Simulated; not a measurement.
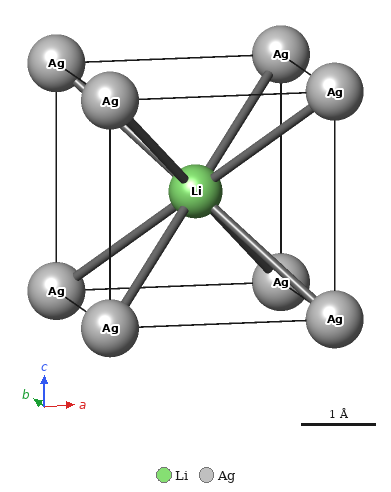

Fig. 1: The input geometry (ball-and-stick view of the cell of the calculation, seen slightly off an axis).

# Run report: LiAg, single-point calculation

System: LiAg (Pm-3m, 2 atoms in the cell).
Method: DFT, PBEsol, norm-conserving pseudopotentials, the program's default files, scalar-relativistic.

The structure derives from a Materials Project entry. It belongs to a series of runs on one base structure; here: shortest bond scaled by 1, norm-conserving files.

The input:
```yaml
crystal:
  lattice:
    - [3.12274033, 0.0, 0.0]
    - [0.0, 3.12274033, 0.0]
    - [0.0, 0.0, 3.12274033]
  atoms:
    - { symbol: Li, position: [0.5, 0.5, 0.5] }
    - { symbol: Ag, position: [0.0, 0.0, 0.0] }
kpoints:
  mp_grid: { grid: [10, 10, 10] }
scf:
  occupations: { method: fermi_dirac, width: 0.05 }
hamiltonian:
  xc: pbesol
  pseudopotentials: { kind: nc }
output:
  forces: true
  stress: true
  eigenvalues: true
  efg: { contact_densities: true }
  populations: true
```

Launched with:
```bash
dft run input.yaml --threads 1 --pin off --max-ram 2048MiB --backend cpu --events-out ev --progress --plain --runs-dir out
```

Log:
```
Error: output.efg without hamiltonian.pseudopotentials.kind: paw|paw_fr|all_electron or hamiltonian.pseudopotentials.kind: all_electron — the all-electron EFG reconstruction needs the PAW one-centre densities; drop the efg request, or set kind: paw (paw_fr under spin-orbit coupling) (under a functional that reads the kinetic-energy density, kind: paw is refused in some combinations and carries risks of its own in the rest: see hamiltonian.xc for the refusals and hamiltonian.pseudopotentials.kind for the risks, both in the input reference; kind: paw is refused beside gw.static_remainder)
```

What the run reported:

```tsv
quantity	value
outcome	refused by the program
space group (tolerance 0.01 Å)	Pm-3m (221)
hardware	1 thread of AMD EPYC (Zen 3), 24 GiB of memory available, shared host
```

What went wrong:

The program refused the input: “output.efg without hamiltonian.pseudopotentials.kind: paw|paw_fr|all_electron or hamiltonian.pseudopotentials.kind: all_electron — the all-electron EFG reconstruction needs the PAW one-centre densities …”

Run time: the run behind this (2 atoms in its input) lasted 0.03 s of wall time on one thread of AMD EPYC 7B13 (Zen 3). The machine was shared, and the program was a development build.
